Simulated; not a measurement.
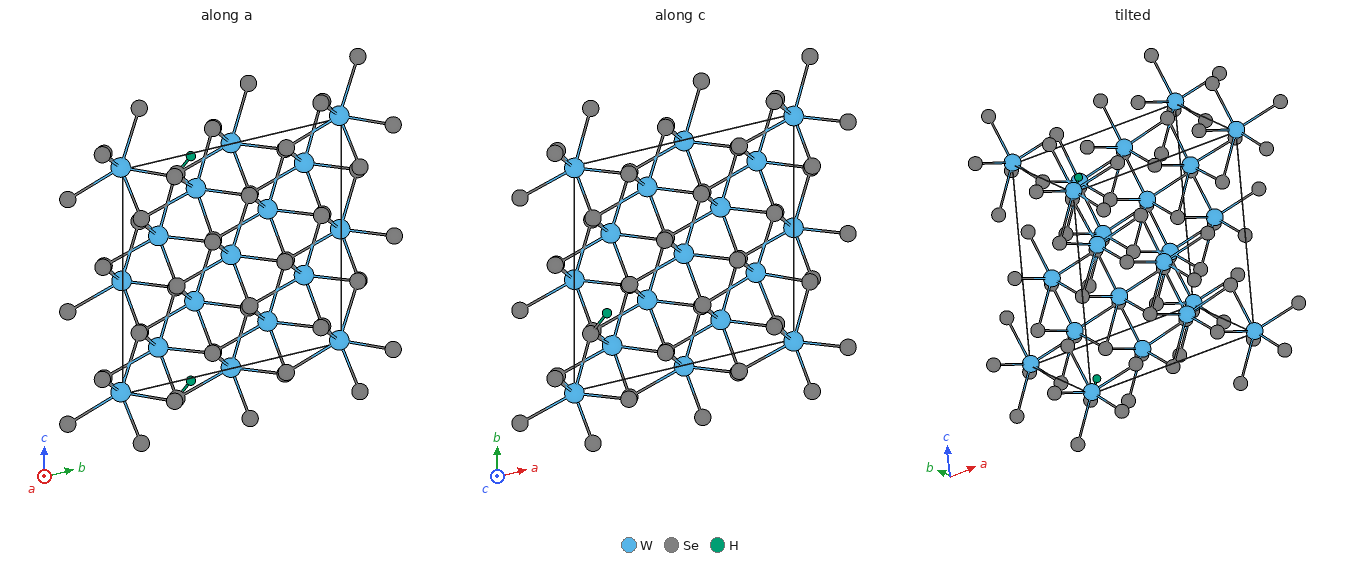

The figure gives a ball-and-stick picture of the atoms, viewed along the a axis, along the c axis and slightly off an axis. The wireframe shows the simulation cell. Some atoms of the next cells are drawn as well. Cell: a = 9.596 Å, b = 9.596 Å, c = 9.596 Å, α = 72.58°, β = 72.58°, γ = 72.58°.

Give a description of the structure.

Chemical formula HW12Se24. The structure has R3 (No. 146) symmetry and a rhombohedral (trigonal R) lattice. The cell holds 37 atoms (1 H, 12 W, 24 Se), Z = 1. Each W has six Se in a trigonal prismatic arrangement at about 2.5 Å. Each H has one Se at about 1.6 Å. Not all metal-metal contacts are counted. Numbers of contacts at bonding distance: Se 3 to 4 (mean 3.0). Not all metal-metal contacts are counted. The bonds build HW12Se24 layers parallel to (111).

The model was built from a structure listed in the Materials Project, repeated into a supercell with a point defect put in. The atoms were relaxed in a fixed cell with DFT PBE+D3(BJ), scalar-relativistic, plane waves, PAW.

Timing: the PBE+D3(BJ) relaxation behind this (37 atoms in its input) took 4.1 min (wall time) on 4 threads of AMD EPYC 9R45 (Zen 5), with a peak memory of 4.8 GiB. The host was shared, so the time is rough. The program was a development build.
